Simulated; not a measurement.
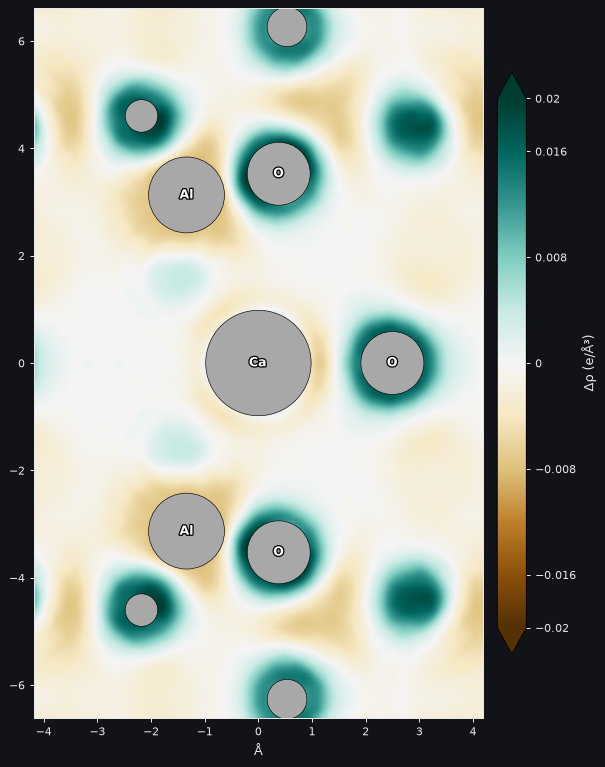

Ca₄Al₆O₁₃. Difference of the valence pseudo-densities of two functionals at the same geometry, on the (110) plane of the calculation cell: one of PBE and r2SCAN less the other.

Both computed with an electronic-structure code (plane waves, PAW), on the same k-point mesh. Grey discs cover the atomic cores.

Which was subtracted from which, and what does the map show?

It is r2SCAN less PBE. Against PBE, r2SCAN gives more density around O (+0.013 e/Å³ on average at 0.7 Å from the nucleus) and a change of +0.004 e/Å³ at the midpoint of Al–O and −0.006 e/Å³ at the midpoint of Ca–O.

Of two timed runs behind this, the shorter took 65 s of wall time and the longer 81 s, on one thread of Intel Xeon 6975P-C (Granite Rapids), where recorded. Some shared hosts; development build.
